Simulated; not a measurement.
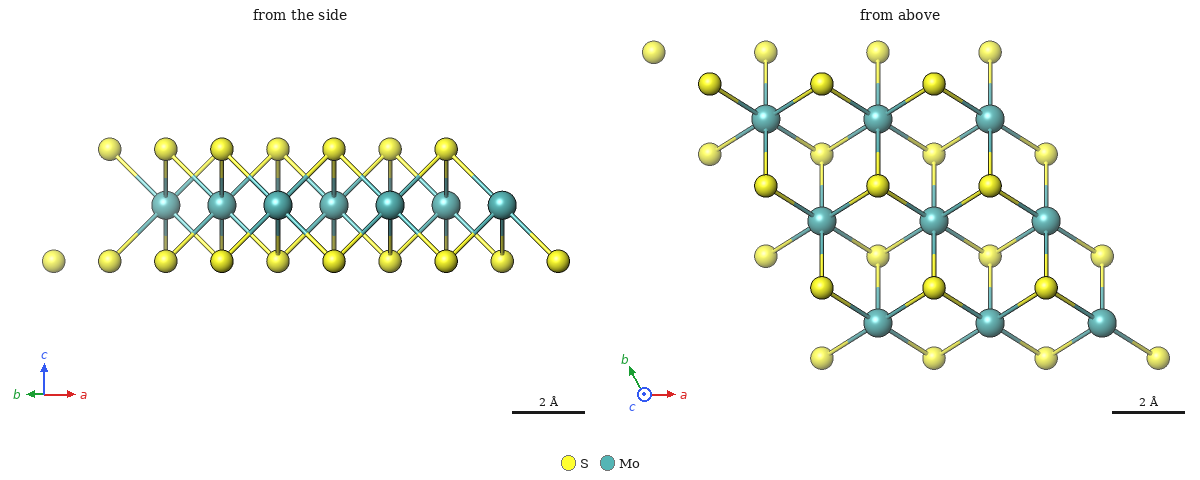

A ball-and-stick picture of a periodic sheet, seen from the side and from above. The surface normal points up in side views; the vacuum is left out. 3×3 cells are drawn in the plane, with atoms at the edges repeated.

The cell holds 1 Mo, 2 S.

Question: Which atoms terminate the two faces?

Answer: The top face ends in S, the bottom face in S. The two faces are alike.

Question: What height do the atoms span?

Answer: About 3.1 Å from the lowest to the highest atom.

Question: What layers make up the slab, from top to bottom?

Answer: Three planes: S / Mo / S.

Question: How is it built?

Answer: The coordination shell of S holds three Mo in a trigonal pyramidal arrangement at about 2.4 Å. The Mo atoms are each bonded to six S in a distorted octahedral arrangement at about 2.4 Å. Not all metal-metal contacts are counted. The bonds build MoS2 layers parallel to the surface.

Source of the structure: a structure as deposited in the Crystallography Open Database, from which a slab or single sheet was cut. The cell was then strained or its atoms displaced on purpose. The atoms were relaxed in a fixed cell with DFT PBE+D3(BJ), scalar-relativistic, plane waves, PAW.

Run time: the PBE+D3(BJ) relaxation behind this (3 atoms in its input) took 64 s (wall time) on 2 threads of Intel Xeon Platinum 8259CL (Skylake/Cascade Lake), with a peak memory of 0.82 GiB. Launch command: `dft run input.yaml --threads 2 --pin off --max-ram 5120MiB --backend cpu --events-out ev --progress --plain --runs-dir out`. The host was shared with other jobs. The program was a development build.
